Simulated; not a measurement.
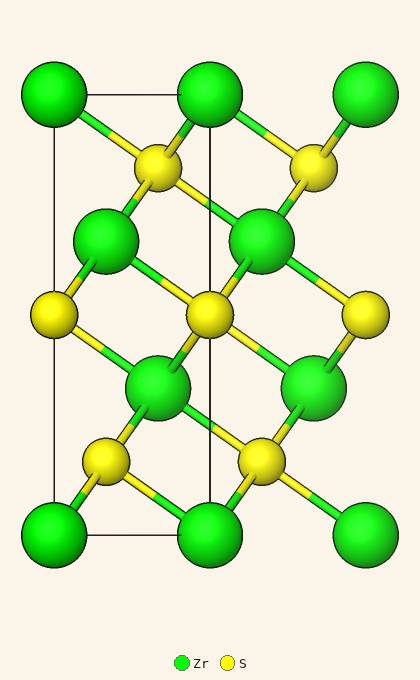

Projection along an edge of the hexagonal mesh, stacking direction [111] upwards. Every atom sits on one of the three columns of the mesh; call them A, B, C in the order in which they first turn up. The box is the hexagonal cell of the face-centred cubic lattice. The sequence starts with the first layer at or above the cell's origin.

ZrS. Coordinates: the geometry relaxed with DFT PBEsol, scalar-relativistic, plane waves, PAW.

Give the sequence of layers in one repeat, with element and column.

Answer. Zr(A) – S(B) – Zr(C) – S(A) – Zr(B) – S(C) (six layers in 8.95 Å).

How are the S layers alone stacked?

Answer. S layers alone: BAC, the cubic close-packed type.

Which positions between or in the S layers do the other atoms fill?

Answer. Zr: three octahedral sites in each hexagonal cell.

Heights of the layers:

```json
{"layer": "1", "atoms (column)": "Zr(A)", "height (Å)": "0.00", "to next (Å)": "1.49"}
{"layer": "2", "atoms (column)": "S(B)", "height (Å)": "1.49", "to next (Å)": "1.49"}
{"layer": "3", "atoms (column)": "Zr(C)", "height (Å)": "2.98", "to next (Å)": "1.49"}
{"layer": "4", "atoms (column)": "S(A)", "height (Å)": "4.47", "to next (Å)": "1.49"}
{"layer": "5", "atoms (column)": "Zr(B)", "height (Å)": "5.97", "to next (Å)": "1.49"}
{"layer": "6", "atoms (column)": "S(C)", "height (Å)": "7.46", "to next (Å)": "1.49"}
```

Timing: a run of the PBEsol cell relaxation behind this (2 atoms in its input) took 8.6 s on one thread of Intel Xeon 6975P-C (Granite Rapids), with a peak memory of 0.43 GiB. Launch command: `dft run input.yaml --threads 1 --pin off --max-ram 2560MiB --backend cpu --events-out ev --progress --plain --runs-dir out`. The host was shared, and the program was a development build.
